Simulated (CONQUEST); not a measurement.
# Energy of GeSe along an even scaling of the cell

System: GeSe (8 atoms in the cell).
Method: Kohn-Sham DFT of a periodic cell, LDA, PseudoDojo NC LDA, no spin polarisation (CONQUEST 1.3).

The 7 runs differ only in the geometry, by an even scaling of the cell at fixed fractional positions. The structure derives from an entry of the Crystallography Open Database.

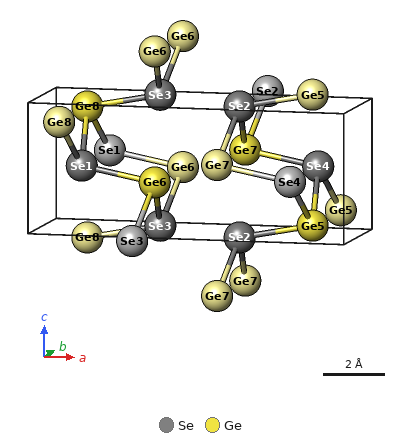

Figure 1. The structure of run 4 (ball-and-stick view of the cell of the calculation, set on other vectors, seen slightly off an axis; neighbours outside the cell are drawn fainter; atoms are numbered from 1 in the order of the input).

### Input of run 4
```
IO.Title GeSe
IO.Coordinates coords.dat
IO.FractionalAtomicCoords T
IO.Iprint 2
IO.Iprint_init 1
General.NumberOfSpecies 2
General.PseudopotentialType hamann
AtomMove.TypeOfRun static
AtomMove.FullStress T
Grid.PointsAlongX 36
Grid.PointsAlongY 48
Grid.PointsAlongZ 108
DM.SolutionMethod diagon
Diag.MPMesh T
Diag.GammaCentred T
Diag.MPMeshX 7
Diag.MPMeshY 6
Diag.MPMeshZ 3
Diag.kT 0.00183747
minE.SCTolerance 1e-6
SC.MaxIters 100
IO.AtomChargeOutput T
%block ChemicalSpeciesLabel
1 78.960 Se
2 72.610 Ge
%endblock
```

Command:
```bash
Conquest
```

Lattice vectors (Å) and fractional positions of run 4:
```
   3.820000    0.000000    0.000000
   0.000000    4.380000    0.000000
   0.000000    0.000000   10.790000
Se  0.250000  0.503000  0.148000
Se  0.250000  0.997000  0.648000
Se  0.750000  0.003000  0.352000
Se  0.750000  0.497000  0.852000
Ge  0.250000  0.106000  0.879000
Ge  0.250000  0.394000  0.379000
Ge  0.750000  0.606000  0.621000
Ge  0.750000  0.894000  0.121000
```

Run 2 has the same physical settings and fractional positions; its lattice vectors (Å) are:
```
   3.768372    0.000000    0.000000
   0.000000    4.320804    0.000000
   0.000000    0.000000   10.644171
```

### Results, with one run withheld

| run | volume per atom (Å³) | free energy per atom, from the lowest run given (meV) | pressure (GPa) | gap on the mesh (eV) |
| --- | --- | --- | --- | --- |
| 1 | 21.213 | 16.38 | 4.44 | 0.46 |
| 2 | 21.664 | ? | ? | ? |
| 3 | 22.115 | 1.22 | 1.05 | 0.56 |
| 4 | 22.567 | 0.00 | −0.19 | 0.60 |
| 5 | 23.018 | 2.32 | −1.44 | 0.64 |
| 6 | 23.469 | 7.88 | −2.53 | 0.68 |
| 7 | 23.921 | 16.42 | −3.58 | 0.72 |

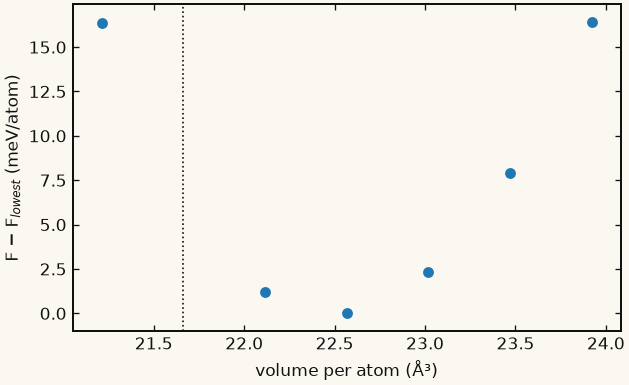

Figure 2. Free energy per atom of the runs given; the dotted line marks run 2.

Estimate the energy of run 2 from the others.

A cubic polynomial in V^(−2/3) (the Birch–Murnaghan form), fitted to the 6 runs given, misses them by at most 0.03 meV per atom. With x = V^(−2/3) − 0.12478 Å⁻², it reads F = 0.25858 − 941.18 x + 6.5044e+05 x² + 1.3066e+06 x³ (meV per atom). At run 2 it gives 6.55 meV per atom, and the run itself gives 6.38. The slope of the fit gives a pressure −dF/dV of 2.66 GPa there, and the run prints 2.69 GPa. The fit has its minimum at 22.492 Å³ per atom, where V d²F/dV² gives 65.2 GPa. Cell shape and fractional positions are held, so this is the stiffness under even scaling; the relaxed bulk modulus wasn't computed and can be far lower in a crystal of layers, chains or molecules like this one. The gap on the mesh goes, without turning, from 0.46 eV in run 1 to 0.72 eV in run 7; run 2 has 0.51 eV. These are gaps of this functional on this mesh, which can miss the band edges; they aren't the measured gap.

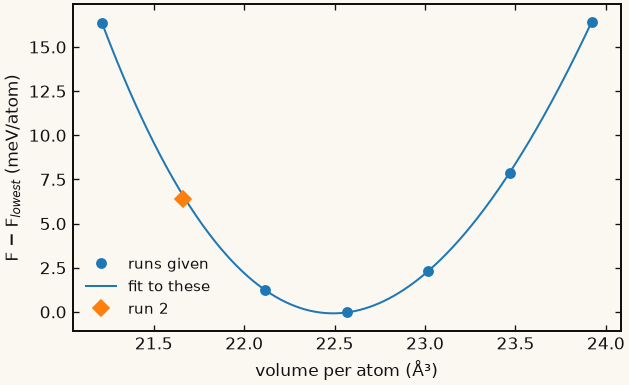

Figure 3. The fit and the withheld run.

### Some lines of the output (run 2)
```
[...]
          DFT Total Energy                 :      -841.622242615620280 Ha
          Free Energy (E-TS)               :      -841.624302169880252 Ha
          DFT Total Energy                 :      -841.623475786296922 Ha
          Free Energy (E-TS)               :      -841.623925642049244 Ha
          DFT Total Energy                 :      -841.623873807819564 Ha
          Free Energy (E-TS)               :      -841.623910170472755 Ha
          DFT Total Energy                 :      -841.623895167885735 Ha
          Free Energy (E-TS)               :      -841.623906676157617 Ha
          DFT Total Energy                 :      -841.623902376028354 Ha
          Free Energy (E-TS)               :      -841.623906658788087 Ha
          DFT Total Energy                 :      -841.623902741104416 Ha
      | Free Energy as E-TS      =      -841.623906658788087 Ha
      |* DFT total energy        =      -841.623902741104416 Ha
    force: Average pressure:      2.68681091 GPa
```

Notes: With a small basis of atomic orbitals these values can differ much from converged plane-wave results.

Run times: 7 timed runs behind this (LDA equation of state) needed 65 to 71 s of wall time each (median 65 s), on one thread of Intel Xeon 6975P-C (Granite Rapids). The hosts were shared with other jobs.
